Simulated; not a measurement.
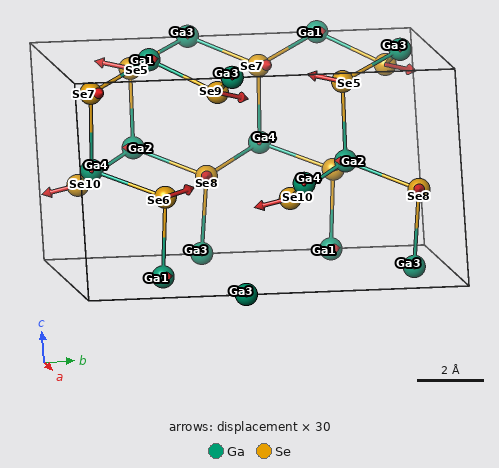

This is a relaxation of solid Ga₂Se₃ (set up in Cc). The starting structure is drawn; red arrows show the displacements (the part carried along by the change of the cell is left out), magnified 30 times.

The picture is a ball-and-stick view of the conventional cell (2 times the calculation's cell), seen slightly off an axis. Lengths and directions refer to the drawn axes.

Case: volume × 0.97, shape and atoms relaxed.

Theory: DFT PBE, scalar-relativistic, plane waves, PAW.

Input file:
```yaml
crystal:
  lattice:
    - [3.3685854083, -5.9305491962, -0.0112695134]
    - [3.3685854083, 5.9305491962, -0.0112695134]
    - [-2.1167366449, 0.0, 6.3559621749]
  atoms:
    - { symbol: Ga, position: [0.2176679381, 0.7190328975, 0.9947766638] }
    - { symbol: Ga, position: [0.7190328975, 0.2176679381, 0.4947766638] }
    - { symbol: Ga, position: [0.5862790477, 0.4154926967, -0.0011502363] }
    - { symbol: Ga, position: [0.4154926967, 0.5862790477, 0.4988497637] }
    - { symbol: Se, position: [0.6138364052, 0.0984126972, 0.1077431451] }
    - { symbol: Se, position: [0.0984126972, 0.6138364052, 0.6077431451] }
    - { symbol: Se, position: [0.2596605756, 0.4149744335, 0.1132885531] }
    - { symbol: Se, position: [0.4149744335, 0.2596605756, 0.6132885531] }
    - { symbol: Se, position: [0.9535139537, 0.7807293548, 0.1377418744] }
    - { symbol: Se, position: [0.7807293548, 0.9535139537, 0.6377418744] }
basis:
  ecutwfc: 420
kpoints:
  mp_grid: { grid: [6, 6, 4] }
hamiltonian:
  xc: pbe
scf:
  occupations: { method: gaussian, width: 0.02 }
output:
  forces: true
  stress: true
  eigenvalues: true
relax:
  adjacent_minimum: "off"
  f_tol: 0.01
  max_steps: 30
  cell: { stress_tol: 0.1, fix: [volume] }
```

Command:
```bash
dft run input.yaml --threads 2 --pin off --max-ram 5120MiB --backend cpu --events-out ev --progress --plain --runs-dir out
```

**What did the optimiser do to the structure, and how much energy did it gain?**

The largest moves relative to the cell, 0.039 Å, are those of Se5, Se6, Se9 and Se10. Se9 goes roughly along [−2 2 −1]. By element the largest moves are Se 0.039 Å, Ga 0.012 Å. The drawn cell changes at constant volume: a 6.737 → 6.739 Å (0.0 %), b 11.861 → 11.829 Å (−0.3 %), c 6.699 → 6.717 Å (+0.3 %). Some distances before and after: Ga3–Se9 2.343 → 2.361 Å, Ga1–Se9 2.352 → 2.370 Å, Ga1–Se7 2.464 → 2.479 Å, Ga3–Se5 2.473 → 2.488 Å. The space group stays Cc (No. 9). Over 2 accepted moves (3 points after the start) the energy falls by 2.0 meV per atom. Largest force component: 0.18 eV/Å at the start, 0.0093 eV/Å at the end. Pressure: 1.73 GPa at the start and 0.90 GPa at the end. The SCF was repeated once at an unchanged geometry on a basis and grid sized afresh for the cell, which shifted the energy by less than 0.05 meV per atom at most.

The PBE fixed-volume relaxation behind this (10 atoms in its input) took 2.2 min of wall time on 2 threads of Intel Xeon Platinum 8488C (Sapphire Rapids), with a peak memory of 1.1 GiB. The host was shared, and the program was a development build.
